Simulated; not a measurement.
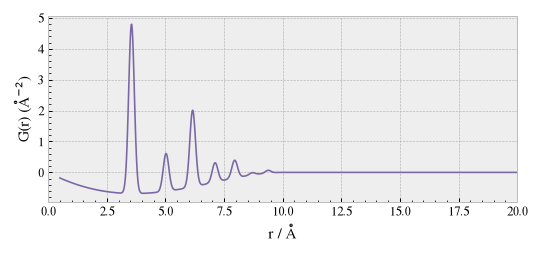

Simulated X-ray pair distribution function, G(r) = R(r)/r − 4πρ₀r, summed over the atomic distances of the structure with each pair weighted by the product of the atomic numbers (X-ray weights at Q = 0); every distance is a Gaussian of σ = 0.12 Å, for spherical particles of Pb with the bulk structure: the bulk G(r) is multiplied by the envelope of a sphere of diameter D, 1 − 3r/2D + r³/2D³, with no surface relaxation. The number density is 0.0313 atoms per Å³. Basis of the simulation: the end point of a relaxation with DFT PBE, scalar-relativistic, plane waves, PAW.

> Estimate the particle diameter.

About 10 Å (1.0 nm): the signal vanishes at r = D, fading from view somewhat earlier.

> Roughly how many atoms does one particle hold?

About 16 (number density 0.0313 Å⁻³ times πD³/6).

The PBE cell relaxation behind this (2 atoms in its input) needed 3.3 min on one thread (processor not recorded). The program was a development build.
